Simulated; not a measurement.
# Ta$_{3}$N$_{5}$: geometry relaxation (part 1 of 2)

System: Ta$_{3}$N$_{5}$ (16 atoms in the cell).
Method: DFT, r2SCAN, plane waves, PAW, no spin polarisation.

The structure derives from an entry of the Crystallography Open Database. The geometry comes from this level: PBE. Figures and captions count atoms from 1; the log counts them from 0 in places.

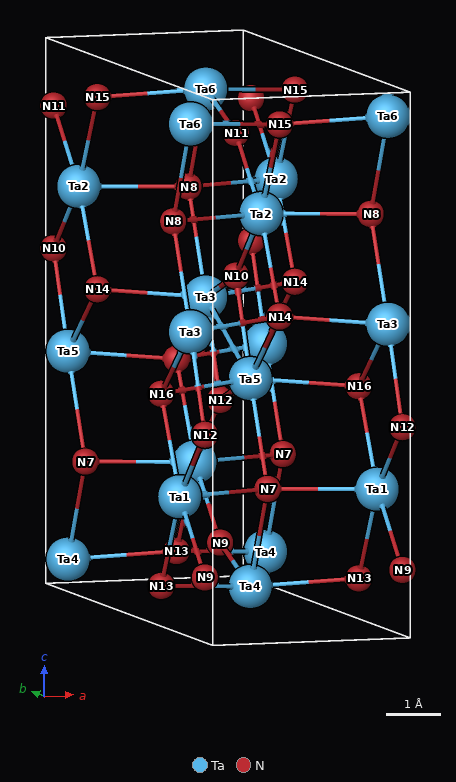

Figure 1. The starting structure (ball-and-stick view of the cell 2 times as large as that of the calculation, set on its symmetry axes, seen slightly off an axis; atoms are numbered from 1 in the order of the input).

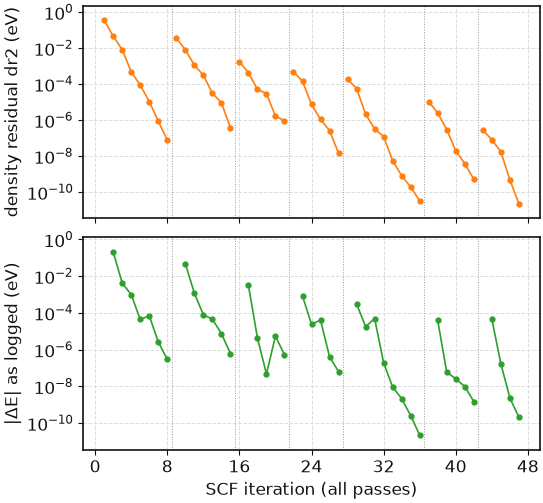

Figure 2. Convergence of the self-consistent field: density residual dr2 and size of the energy change against the SCF iteration. The dotted lines part the SCF passes of the relaxation: geometry steps, rejected trials and re-solves on a re-selected basis. The 7 passes take 5 to 9 iterations each, 47 in all.

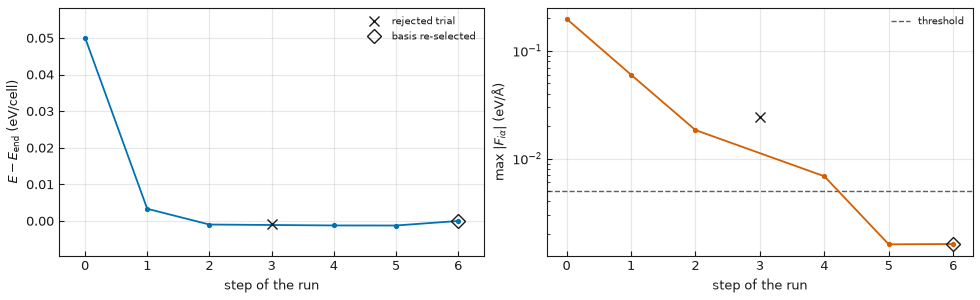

Figure 3. Progress of the relaxation, step by step (the first geometry is step 0 here and step 1 in the log).

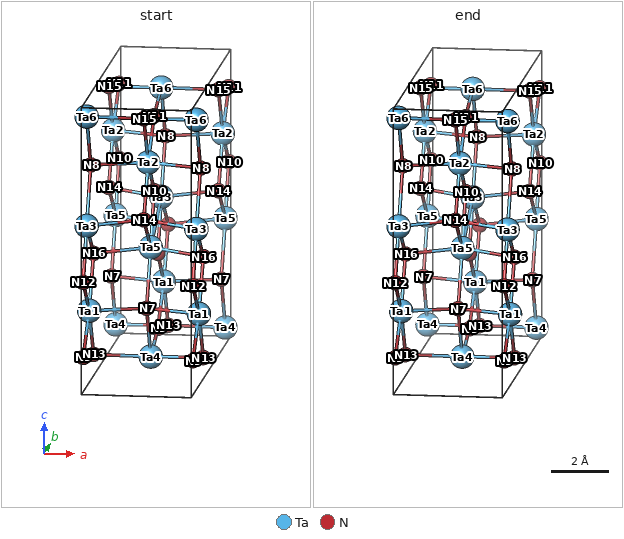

Figure 4. Before (left) and after (right) the relaxation, at one scale (ball-and-stick view of the cell 2 times as large as that of the calculation, set on its symmetry axes, seen at an oblique angle). The largest moves relative to the cell, 0.010 Å, are those of Ta1 and Ta2. Largest moves by element: Ta 0.010 Å, N 0.007 Å. Cell: a 3.901 → 3.872 Å (−0.7 %), b 10.305 → 10.260 Å (−0.4 %), c 10.341 → 10.297 Å (−0.4 %). Volume −1.6 %. Among the contacts that change: Ta1–N12 2.060 → 2.046 Å, Ta3–N14 2.046 → 2.033 Å, Ta3–N8 2.239 → 2.227 Å, Ta3–N10 1.958 → 1.947 Å. The space group stays Cmcm (No. 63). After 5 geometry steps the energy has fallen by 51.4 meV per cell of the calculation. The largest force component goes from 0.2 to 0.0016 eV/Å. The pressure goes from −4.38 to 0.00 GPa. The line search rejected the trial step at point 3 (counted from 0) and went back. A last SCF at the same geometry on a re-selected plane-wave basis shifts the energy by +1.2 meV per cell of the calculation. (Atoms are counted from 1 in the order of the input.)

The input and output of the run follow.

Input file
```yaml
crystal:
  lattice:
    - [1.9506736017, -5.1525375389, 0.0]
    - [1.9506736017, 5.1525375389, 0.0]
    - [0.0, 0.0, 10.3405440998]
  atoms:
    - { symbol: Ta, position: [0.8022747077, 0.1977252923, 0.25] }
    - { symbol: Ta, position: [0.1977252923, 0.8022747077, 0.75] }
    - { symbol: Ta, position: [0.8666234391, 0.1333765609, 0.5595117774] }
    - { symbol: Ta, position: [0.1333765609, 0.8666234391, 0.0595117774] }
    - { symbol: Ta, position: [0.1333765609, 0.8666234391, 0.4404882226] }
    - { symbol: Ta, position: [0.8666234391, 0.1333765609, 0.9404882226] }
    - { symbol: "N", position: [0.2367475268, 0.7632524732, 0.25] }
    - { symbol: "N", position: [0.7632524732, 0.2367475268, 0.75] }
    - { symbol: "N", position: [0.953064918, 0.046935082, 0.1192404892] }
    - { symbol: "N", position: [0.046935082, 0.953064918, 0.6192404892] }
    - { symbol: "N", position: [0.046935082, 0.953064918, 0.8807595108] }
    - { symbol: "N", position: [0.953064918, 0.046935082, 0.3807595108] }
    - { symbol: "N", position: [0.691424607, 0.308575393, 0.0739309116] }
    - { symbol: "N", position: [0.308575393, 0.691424607, 0.5739309116] }
    - { symbol: "N", position: [0.308575393, 0.691424607, 0.9260690884] }
    - { symbol: "N", position: [0.691424607, 0.308575393, 0.4260690884] }
kpoints:
  mp_grid: { grid: [6, 6, 2] }
hamiltonian:
  xc: r2scan
scf:
  occupations: { method: fermi_dirac, width: 0.02 }
relax:
  f_tol: 0.005
  cell: {}
```

Run as:
```bash
dft run input.yaml --threads 8 --pin off --max-ram 20275MiB --backend cpu --events-out ev --progress --plain --runs-dir out
```

Log
```
Engine: dft, aarch64-unknown-linux-gnu
Pseudopotentials: kind: paw
Pseudopotential: Ta, paw, valence charge 13, recommended cutoff 500 eV (meta_gga), Ta.paw
Pseudopotential: N, paw, valence charge 5, recommended cutoff 500 eV (meta_gga), N.paw
Functional definition: r2SCAN
  parameter k0 = 0.174
  parameter k1 = 0.065
  parameter a1 = 4.9479
  exchange = r2scan_x(k0 = k0, k1 = k1, a1 = a1)
  correlation = r2scan_c
Crystal: 16 atoms, lattice volume = 207.864 Å³
Basis set: ecut = 500 eV, 5293 PW (Γ), exchange–correlation on 180×180×320 points (64 copies of the dense FFT grid, shifted against one another)
Bands: 80, of which v1, the nominal top of the filled ones, is band 64 counted from 1 (63 counted from 0)
Symmetry: 8 space group operations
Space group: Cmcm (ITA 63), of the structure as read, at distance tolerance 5.9e-5 Å
k-points: 26 of 72
Non-local potential: Ta, projectors of the file, l = 0: 3, l = 1: 2, l = 2: 2, l = 3: 1
Non-local potential: N, projectors of the file, l = 0: 2, l = 1: 2, l = 2: 1
PAW form: soft (Blöchl's): semilocal exchange-correlation on the pseudo side does not see the compensation charge
PAW frozen core: Ta, regenerated for the run's functional (the file was generated under x = pbe(κ = 0.804, μ = 0.2195149727645171), c = pbe(β = 0.06672455060314922))
PAW frozen core: N, regenerated for the run's functional (the file was generated under x = pbe(κ = 0.804, μ = 0.2195149727645171), c = pbe(β = 0.06672455060314922))
PAW one-centre angular grid: Ta, 590 points (default); XC on 160 Gauss nodes
PAW one-centre angular grid: N, 302 points (default); XC on 160 Gauss nodes
Initial density: superposition of atomic densities (neutral atoms: chi_scale 0, normalization atom), corrected by the library's trained network
Initial wavefunctions: pseudopotential atomic-orbital guess
Functional: x = r2scan, c = r2scan; τ floored in thin density (d = 2e-4 eV/Å³)
SCF iter   1: F=—  HF=-63534.145087 eV  |F-HF|=—  |Δ(HF+E_count)|=         —  Δρ=1.25e-2  dr2=3.53e-1  dr2_τ=1.39e0  ethr=1.77e-3  ⟨swp⟩=7.3  Hψ=7941  notcnv=0  defer=66
preconditioner: auto → Resta (q_TF=auto, 2.516 Å⁻¹)  ε∞=6.4  [insulator: Δε(μ)=1.745 eV  Ē_g=9.938 eV  σ=0.020 eV  W_gap=1.00  n_scr=68 (ndim 8)  ℏωp=23.0 eV  f_vac=0.064  D(μ)=0.00/eV (n_scr^D=0)  ε∞_Penn≈6.4]
SCF iter   2: F=—  HF=-63534.353266 eV  |F-HF|=—  |Δ(HF+E_count)|=   2.08e-1  Δρ=6.66e-3  dr2=4.61e-2  dr2_τ=1.33e-2  ethr=2.76e-4  ⟨swp⟩=2.4  Hψ=3603  notcnv=0  defer=260
SCF iter   3: F=—  HF=-63534.357477 eV  |F-HF|=—  |Δ(HF+E_count)|=   4.21e-3  Δρ=2.52e-3  dr2=8.21e-3  dr2_τ=9.95e-4  ethr=3.60e-5  ⟨swp⟩=3.0  Hψ=3113  notcnv=0  defer=104
automatic band count: iteration 3 solves 74 bands in place of 80: the levels show a gap, and the empty bands left out lie too high to hold charge; the band table lists the bands solved (type scf.n_extra_bands for more)
SCF iter   4: F=—  HF=-63534.358460 eV  |F-HF|=—  |Δ(HF+E_count)|=   9.83e-4  Δρ=5.09e-4  dr2=4.83e-4  dr2_τ=1.20e-4  ethr=6.42e-6  ⟨swp⟩=2.0  Hψ=2653  notcnv=0  defer=104
SCF iter   5: F=—  HF=-63534.358504 eV  |F-HF|=—  |Δ(HF+E_count)|=   4.36e-5  Δρ=1.80e-4  dr2=8.82e-5  dr2_τ=6.81e-6  ethr=3.78e-7  ⟨swp⟩=2.0  Hψ=2860  notcnv=0  defer=104
SCF iter   6: F=—  HF=-63534.358574 eV  |F-HF|=—  |Δ(HF+E_count)|=   6.99e-5  Δρ=5.75e-5  dr2=1.06e-5  dr2_τ=7.51e-7  ethr=6.89e-8  ⟨swp⟩=2.0  Hψ=2592  notcnv=0  defer=104
SCF iter   7: F=—  HF=-63534.358576 eV  |F-HF|=—  |Δ(HF+E_count)|=   2.61e-6  Δρ=1.62e-5  dr2=8.74e-7  dr2_τ=9.47e-8  ethr=8.31e-9  ⟨swp⟩=2.0  Hψ=2766  notcnv=0  defer=104
SCF iter   8: F=-63534.358577 eV  HF=-63534.358577 eV  |F-HF|=7.66e-9  |Δ(HF+E_count)|=   2.95e-7  Δρ=4.81e-6  dr2=7.92e-8  dr2_τ=9.50e-9  ethr=7.81e-11  ⟨swp⟩=3.4  Hψ=8045  notcnv=0
SCF 1 converged in 8 iterations: F = -63534.358577 eV  dr2 = 7.92e-8
  greatest PAW one-centre occupation: 0.998 electrons in one spin orbital (limit 2), on the Ta atom at site 5 (counted from 0), in its partial waves of l = 0
relax step   1: F+E_penalty+E_count = -63534.35857667 eV  Δ(F+E_penalty+E_count) = +0.000e0 eV  max|allowed force component| = 1.986e-1 eV/Å  Δτ_max = 0.0000 Å  P = -4.383 GPa  Ω = 207.864 Å³  (8 SCF iters, dr2 threshold 1.00e-7 eV, accepted)
Crystal: 16 atoms, lattice volume = 203.599 Å³
Basis set: ecut = 500 eV, 5117 PW (Γ), exchange–correlation on 180×180×320 points (64 copies of the dense FFT grid, shifted against one another)
Initial density: handed on by an earlier stage of this run
Initial wavefunctions: those handed on with the density
iter 1 solved again at ethr=2.59e-5 eV; its pass at ethr=3.10e-3 eV (dr2=3.32e-2 eV) is discarded
SCF iter   1: F=—  HF=-63534.357976 eV  |F-HF|=—  |Δ(HF+E_count)|=         —  Δρ=4.08e-3  dr2=3.67e-2  dr2_τ=7.68e-2  ethr=2.59e-5  ⟨swp⟩=3.0  Hψ=9434  notcnv=0  defer=2
automatic band count: iteration 1 solves 74 bands in place of 80: the levels show a gap, and the empty bands left out lie too high to hold charge; the band table lists the bands solved (type scf.n_extra_bands for more)
preconditioner: auto → Resta (q_TF=auto, 2.525 Å⁻¹)  ε∞=7.1  [insulator: Δε(μ)=1.638 eV  Ē_g=9.406 eV  σ=0.020 eV  W_gap=1.00  n_scr=56 (ndim 8)  ℏωp=23.3 eV  f_vac=0.058  D(μ)=0.00/eV (n_scr^D=0)  ε∞_Penn≈7.1]
SCF iter   2: F=—  HF=-63534.406676 eV  |F-HF|=—  |Δ(HF+E_count)|=   4.87e-2  Δρ=1.68e-3  dr2=7.97e-3  dr2_τ=6.25e-4  ethr=2.59e-5  ⟨swp⟩=2.0  Hψ=3224  notcnv=0
SCF iter   3: F=—  HF=-63534.405479 eV  |F-HF|=—  |Δ(HF+E_count)|=   1.20e-3  Δρ=5.51e-4  dr2=1.14e-3  dr2_τ=5.40e-5  ethr=6.23e-6  ⟨swp⟩=2.0  Hψ=2727  notcnv=0
SCF iter   4: F=—  HF=-63534.405399 eV  |F-HF|=—  |Δ(HF+E_count)|=   7.91e-5  Δρ=3.26e-4  dr2=3.11e-4  dr2_τ=4.24e-5  ethr=8.90e-7  ⟨swp⟩=2.0  Hψ=2914  notcnv=0
SCF iter   5: F=—  HF=-63534.405354 eV  |F-HF|=—  |Δ(HF+E_count)|=   4.54e-5  Δρ=1.09e-4  dr2=3.12e-5  dr2_τ=2.26e-6  ethr=2.43e-7  ⟨swp⟩=2.0  Hψ=2960  notcnv=0
SCF iter   6: F=—  HF=-63534.405362 eV  |F-HF|=—  |Δ(HF+E_count)|=   7.52e-6  Δρ=5.89e-5  dr2=9.24e-6  dr2_τ=9.40e-7  ethr=2.44e-8  ⟨swp⟩=2.0  Hψ=2861  notcnv=0
SCF iter   7: F=-63534.405361 eV  HF=-63534.405361 eV  |F-HF|=2.02e-7  |Δ(HF+E_count)|=   6.11e-7  Δρ=1.40e-5  dr2=3.85e-7  dr2_τ=2.74e-8  ethr=1.25e-9  ⟨swp⟩=3.1  Hψ=7644  notcnv=0
SCF 2 converged in 7 iterations: F = -63534.405361 eV  dr2 = 3.85e-7
relax step   2: F+E_penalty+E_count = -63534.40536111 eV  Δ(F+E_penalty+E_count) = -4.678e-2 eV  max|allowed force component| = 6.019e-2 eV/Å  Δτ_max = 0.0079 Å  P = +1.314 GPa  Ω = 203.599 Å³  energy of the carried Pulay correction = +1.619e-3 eV  (7 SCF iters, dr2 threshold 1.60e-6 eV, accepted)
Crystal: 16 atoms, lattice volume = 204.589 Å³
Basis set: ecut = 500 eV, 5121 PW (Γ), exchange–correlation on 180×180×320 points (64 copies of the dense FFT grid, shifted against one another)
iter 1 solved again at ethr=1.44e-6 eV; its pass at ethr=3.10e-3 eV (dr2=1.85e-3 eV) is discarded
SCF iter   1: F=—  HF=-63534.406462 eV  |F-HF|=—  |Δ(HF+E_count)|=         —  Δρ=9.33e-4  dr2=1.77e-3  dr2_τ=5.97e-3  ethr=1.44e-6  ⟨swp⟩=2.8  Hψ=8500  notcnv=0
automatic band count: iteration 1 solves 74 bands in place of 80: the levels show a gap, and the empty bands left out lie too high to hold charge; the band table lists the bands solved (type scf.n_extra_bands for more)
preconditioner: auto → Resta (q_TF=auto, 2.523 Å⁻¹)  ε∞=7.2  [insulator: Δε(μ)=1.628 eV  Ē_g=9.350 eV  σ=0.020 eV  W_gap=1.00  n_scr=56 (ndim 8)  ℏωp=23.2 eV  f_vac=0.062  D(μ)=0.00/eV (n_scr^D=0)  ε∞_Penn≈7.2]
SCF iter   2: F=—  HF=-63534.409673 eV  |F-HF|=—  |Δ(HF+E_count)|=   3.21e-3  Δρ=4.28e-4  dr2=4.21e-4  dr2_τ=2.86e-5  ethr=1.39e-6  ⟨swp⟩=2.0  Hψ=3092  notcnv=0
SCF iter   3: F=—  HF=-63534.409669 eV  |F-HF|=—  |Δ(HF+E_count)|=   4.30e-6  Δρ=1.33e-4  dr2=5.14e-5  dr2_τ=3.15e-6  ethr=3.29e-7  ⟨swp⟩=2.0  Hψ=2933  notcnv=0
SCF iter   4: F=—  HF=-63534.409669 eV  |F-HF|=—  |Δ(HF+E_count)|=   4.73e-8  Δρ=1.07e-4  dr2=2.94e-5  dr2_τ=4.59e-6  ethr=4.02e-8  ⟨swp⟩=2.0  Hψ=2964  notcnv=0
SCF iter   5: F=—  HF=-63534.409663 eV  |F-HF|=—  |Δ(HF+E_count)|=   5.43e-6  Δρ=2.42e-5  dr2=1.68e-6  dr2_τ=8.00e-8  ethr=2.30e-8  ⟨swp⟩=2.0  Hψ=2958  notcnv=0
SCF iter   6: F=-63534.409663 eV  HF=-63534.409664 eV  |F-HF|=5.97e-7  |Δ(HF+E_count)|=   5.16e-7  Δρ=1.87e-5  dr2=9.10e-7  dr2_τ=1.21e-7  ethr=1.25e-9  ⟨swp⟩=5.0  Hψ=6784  notcnv=0
SCF 3 converged in 6 iterations: F = -63534.409663 eV  dr2 = 9.10e-7
relax step   3: F+E_penalty+E_count = -63534.40966307 eV  Δ(F+E_penalty+E_count) = -4.302e-3 eV  max|allowed force component| = 1.842e-2 eV/Å  Δτ_max = 0.0030 Å  P = -0.027 GPa  Ω = 204.589 Å³  energy of the carried Pulay correction = +1.240e-3 eV  (6 SCF iters, dr2 threshold 1.60e-6 eV, accepted)
Crystal: 16 atoms, lattice volume = 204.550 Å³
Basis set: ecut = 500 eV, 5125 PW (Γ), exchange–correlation on 180×180×320 points (64 copies of the dense FFT grid, shifted against one another)
iter 1 solved again at ethr=3.59e-7 eV; its pass at ethr=3.10e-3 eV (dr2=4.60e-4 eV) is discarded
SCF iter   1: F=—  HF=-63534.408794 eV  |F-HF|=—  |Δ(HF+E_count)|=         —  Δρ=5.57e-4  dr2=4.90e-4  dr2_τ=3.63e-3  ethr=3.59e-7  ⟨swp⟩=3.6  Hψ=8763  notcnv=0
automatic band count: iteration 1 solves 74 bands in place of 80: the levels show a gap, and the empty bands left out lie too high to hold charge; the band table lists the bands solved (type scf.n_extra_bands for more)
preconditioner: auto → Resta (q_TF=auto, 2.523 Å⁻¹)  ε∞=7.2  [insulator: Δε(μ)=1.635 eV  Ē_g=9.355 eV  σ=0.020 eV  W_gap=1.00  n_scr=56 (ndim 8)  ℏωp=23.2 eV  f_vac=0.061  D(μ)=0.00/eV (n_scr^D=0)  ε∞_Penn≈7.2]
SCF iter   2: F=—  HF=-63534.409616 eV  |F-HF|=—  |Δ(HF+E_count)|=   8.22e-4  Δρ=3.18e-4  dr2=1.41e-4  dr2_τ=6.04e-6  ethr=3.59e-7  ⟨swp⟩=2.0  Hψ=3333  notcnv=0
SCF iter   3: F=—  HF=-63534.409592 eV  |F-HF|=—  |Δ(HF+E_count)|=   2.39e-5  Δρ=6.62e-5  dr2=7.51e-6  dr2_τ=2.26e-6  ethr=1.10e-7  ⟨swp⟩=2.0  Hψ=2962  notcnv=0
SCF iter   4: F=—  HF=-63534.409633 eV  |F-HF|=—  |Δ(HF+E_count)|=   4.06e-5  Δρ=2.81e-5  dr2=1.08e-6  dr2_τ=1.45e-7  ethr=5.87e-9  ⟨swp⟩=2.0  Hψ=2964  notcnv=0
SCF iter   5: F=—  HF=-63534.409633 eV  |F-HF|=—  |Δ(HF+E_count)|=   4.11e-7  Δρ=1.19e-5  dr2=2.63e-7  dr2_τ=3.77e-8  ethr=8.46e-10  ⟨swp⟩=2.0  Hψ=2970  notcnv=0
SCF iter   6: F=-63534.409633 eV  HF=-63534.409633 eV  |F-HF|=2.00e-9  |Δ(HF+E_count)|=   6.23e-8  Δρ=2.29e-6  dr2=1.44e-8  dr2_τ=1.29e-9  ethr=8.90e-11  ⟨swp⟩=5.0  Hψ=6992  notcnv=0
SCF 4 converged in 6 iterations: F = -63534.409633 eV  dr2 = 1.44e-8
relax step   4: F+E_penalty+E_count = -63534.40963331 eV  Δ(F+E_penalty+E_count) = +2.976e-5 eV  max|allowed force component| = 2.453e-2 eV/Å  Δτ_max = 0.0028 Å  P = +0.010 GPa  Ω = 204.550 Å³  energy of the carried Pulay correction = +1.255e-3 eV  (6 SCF iters, dr2 threshold 1.14e-7 eV, rejected (line search))
Crystal: 16 atoms, lattice volume = 204.566 Å³
iter 1 solved again at ethr=1.41e-7 eV; its pass at ethr=3.10e-3 eV (dr2=1.81e-4 eV) is discarded
```

Time and hardware: the r2SCAN relaxation behind this (16 atoms in its input) took 39 s (wall time) on 8 threads of Arm Neoverse V2, with a peak memory of 1.9 GiB. The host was shared, and the program was a development build.
